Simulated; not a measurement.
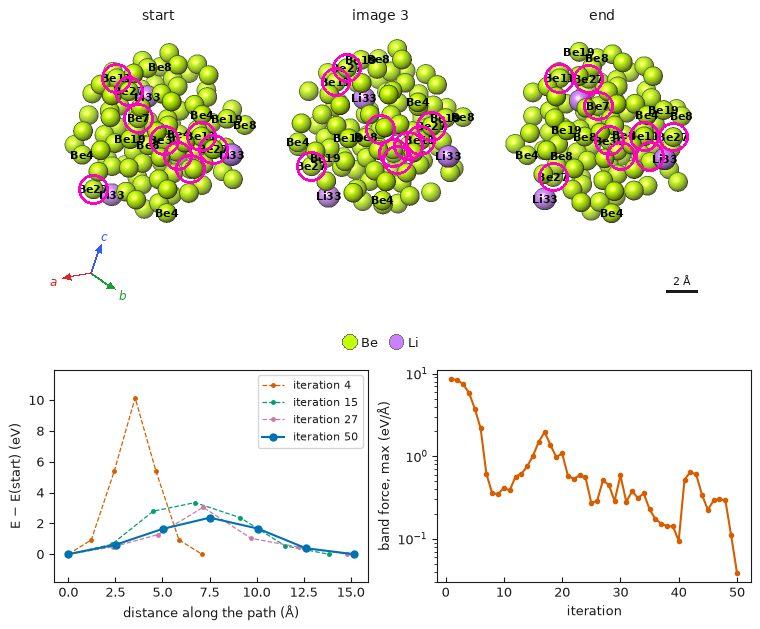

A search for the minimum-energy path of a defect cell of composition LiBe₃₂ (33 atoms in the cell) by the nudged elastic band. Images are numbered from 0 (start) to 6 (end). The plot follows the band through its iterations. A spheres-only model of the atoms within 5.6 Å of the middle of the path, seen from a free direction. The atoms that move most are ringed.

The calculation used DFT PBE, scalar-relativistic, plane waves, PAW. Set-up: plane-wave cutoff 420 eV; k-point mesh 4 × 4 × 4; Gaussian smearing 0.1 eV; 5 movable images; climbing image.

> Did the band converge, and can the barrier be trusted?

The result isn't final. The band hadn't converged when the run stopped after 50 iterations. The largest component of the band force went from 8.5 to 0.039 eV/Å. The barrier read from it is provisional: over the last two iterations the highest image moved from 2.39 eV to 2.37 eV. The first iteration put the highest image at 30.65 eV. The two ends have the same energy, and the highest point, image 3, lies 2.37 eV above the start.

Limits of the set-up: the periodic images lie only 7.0 Å apart, so the values are limited by the cell's size.

The run took 45 min on 4 threads of Intel(R) Xeon(R) Platinum 8488C (Sapphire Rapids), on a shared host, peak memory 2.8 GiB.
